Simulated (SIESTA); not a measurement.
## A series of single points on Ta

System: Ta (Im-3m, 1 atom in the cell).
Method: Kohn-Sham DFT of a periodic cell, LDA, PseudoDojo 0.4 standard, converted to PSML, no spin polarisation (SIESTA 5.4.2).

The 7 runs differ only in the geometry, by an even scaling of the cell at fixed fractional positions. The structure derives from an entry of the Crystallography Open Database.

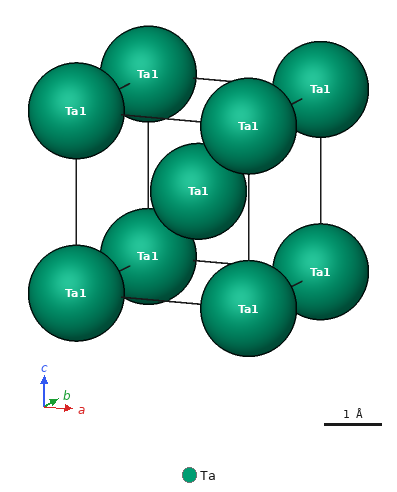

Figure 1. The structure of run 4 (spheres-only view of the cell 2 times as large as that of the calculation, set on its symmetry axes, seen slightly off an axis; atoms are numbered from 1 in the order of the input). An atom can appear more than once, as a periodic image.

**Input of run 4**
```
SystemName                      Ta
SystemLabel                     Ta
NumberOfSpecies                 1
NumberOfAtoms                   1
%block ChemicalSpeciesLabel
  1  73 Ta
%endblock ChemicalSpeciesLabel

LatticeConstant                 1.0 Ang
%block LatticeVectors
    -1.6512800000     1.6512800000     1.6512800000
     1.6512800000    -1.6512800000     1.6512800000
     1.6512800000     1.6512800000    -1.6512800000
%endblock LatticeVectors
AtomicCoordinatesFormat         Fractional
%block AtomicCoordinatesAndAtomicSpecies
     0.0000000000     0.0000000000     0.0000000000  1  Ta
%endblock AtomicCoordinatesAndAtomicSpecies

%block kgrid.MonkhorstPack
   11   0   0  0.0
    0  11   0  0.0
    0   0  11  0.0
%endblock kgrid.MonkhorstPack
XC.Functional                   LDA
XC.Authors                      PW92
PAO.BasisSize                   DZP
PAO.EnergyShift                 0.003 Ry
Mesh.Cutoff                     800 Ry
OccupationFunction              FD
ElectronicTemperature           0.05 eV
MaxSCFIterations                120
SCF.MustConverge                false
SCF.Mixer.Method                Pulay
SCF.Mixer.Weight                0.25
SCF.Mixer.History               8
SCF.DM.Tolerance                5.0e-05
SCF.H.Tolerance                 1.0e-03 eV
WriteForces                     true
Charge.Mulliken                 end
%block PAO.Basis
  Ta 5
  n=5 0 2
    3.138 0.000
  n=6 0 2
    7.656 0.000
  n=5 1 2
    3.782 0.000
  n=6 1 1
    7.656
  n=5 2 2
    7.124 0.000
%endblock PAO.Basis
```

Command:
```bash
siesta < Ta.fdf > Ta.out 2>&1
```

Run 5 differs from it as follows:
```diff
-    -1.6512800000     1.6512800000     1.6512800000
-     1.6512800000    -1.6512800000     1.6512800000
-     1.6512800000     1.6512800000    -1.6512800000
+    -1.6622159478     1.6622159478     1.6622159478
+     1.6622159478    -1.6622159478     1.6622159478
+     1.6622159478     1.6622159478    -1.6622159478
```

**Results, with one run withheld**

| run | volume per atom (Å³) | free energy per atom, from the lowest run given (meV) | pressure (GPa) |
| --- | --- | --- | --- |
| 1 | 16.930 | 2.68 | 3.78 |
| 2 | 17.290 | 0.00 | −1.33 |
| 3 | 17.650 | 8.23 | −5.87 |
| 4 | 18.010 | 26.28 | −10.02 |
| 5 | 18.371 | ? | ? |
| 6 | 18.731 | 87.39 | −16.86 |
| 7 | 19.091 | 128.60 | −19.76 |

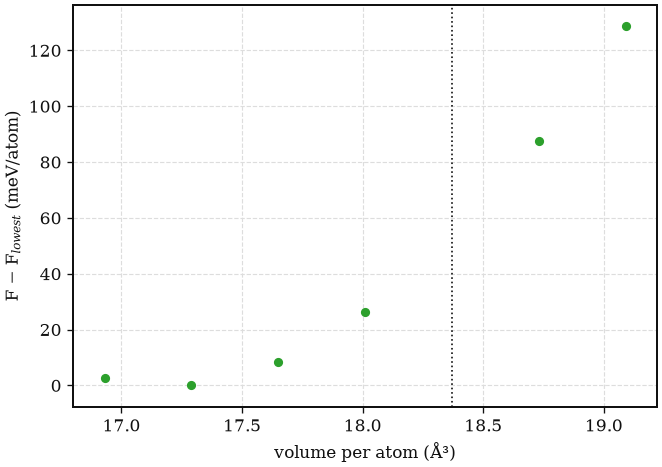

Figure 2. Free energy per atom of the runs given; the dotted line marks run 5.

Estimate the energy of run 5 from the others.

A cubic polynomial in V^(−2/3) (the Birch–Murnaghan form), fitted to the 6 runs given, misses them by at most 0.02 meV per atom. With x = V^(−2/3) − 0.14601 Å⁻², it reads F = 21.116 − 10437 x + 1.2529e+06 x² + 2.8157e+06 x³ (meV per atom). At run 5 it gives 53.02 meV per atom, and the run itself gives 52.95. The slope of the fit gives a pressure −dF/dV of −13.66 GPa there, and the run prints −13.65 GPa. The fit has its minimum at 17.193 Å³ per atom, where V d²F/dV² gives 240 GPa: the bulk modulus at this level, since symmetry fixes the shape and the positions.

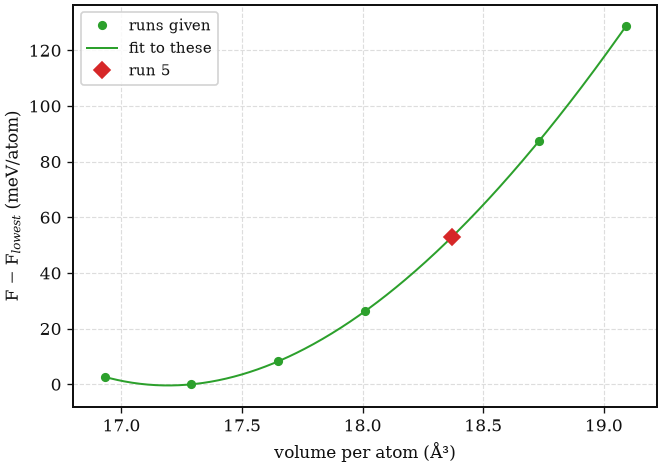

Figure 3. The fit and the withheld run.

**Some lines of the output (run 5)**
```
[...]
outcell: Cell volume (Ang**3)        :     18.3706
stepf: Fermi-Dirac step function
siesta: Etot    =     -1772.461045
siesta: FreeEng =     -1772.470883
        iscf     Eharris(eV)        E_KS(eV)     FreeEng(eV)     dDmax    Ef(eV) dHmax(eV)
siesta: E_KS(eV) =            -1772.8409
siesta: E_KS - E_eggbox =     -1772.8409
siesta: Etot    =     -1772.840867
siesta: FreeEng =     -1772.849438
siesta:         Fermi =      -5.074110
siesta: Cell volume =         18.370557 Ang**3
    Orbital volume contribution        =           1.249088 eV
```

Notes: Points of doubt noted for this run: mulliken charges mean little with such far-reaching orbitals. Spin–orbit coupling is left out, which matters for Ta. With a small basis of atomic orbitals these values can differ much from converged plane-wave results.

Timing: 7 timed runs behind this (LDA single point) took 32 to 48 s of wall time each (median 34 s), on one thread of Intel Xeon Platinum 8375C (Ice Lake). Launch command of the longest: `siesta Ta.fdf > Ta.out 2>&1`. The hosts were shared with other jobs.
